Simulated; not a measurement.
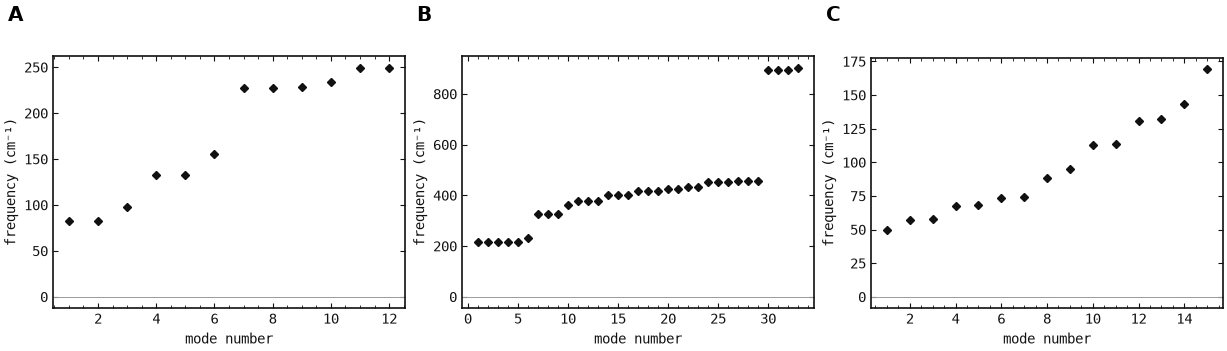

Each panel shows the zone-centre optical phonon frequencies (the three acoustic modes are left out) for one of these solids: BaAs₂Rh₂, I4/mmm (No. 139), 20.7 Å³/atom; Bi₂Pd, C2/m (No. 12), 24.8 Å³/atom; MgO₂, Pa-3 (No. 205), 9.5 Å³/atom.

Calculation: harmonic phonon frequencies at the zone centre with atoms at rest in the given cell, without the long-range term of polar modes, the three translations left out, imaginary frequencies are negative; plane waves with PAW datasets, Γ-centred k mesh. Level: PBEsol, no spin polarisation.

**Match the panels to the solids.**

A is BaAs₂Rh₂ (modes from 82.1 to 249.6 cm⁻¹); B is MgO₂ (modes from 216.1 to 903.8 cm⁻¹); C is Bi₂Pd (modes from 50.0 to 169.4 cm⁻¹).

For BaAs₂Rh₂, limits of the calculation: metal sensitive to the k mesh.

For Bi₂Pd, limits of the calculation: metal sensitive to the k mesh.

Cost: 3 timed runs behind this (PBEsol phonon) took 2.1 to 20 min of wall time each, on 2 to 4 threads of Arm Neoverse V1. The hosts were shared with other jobs. The program was a development build.
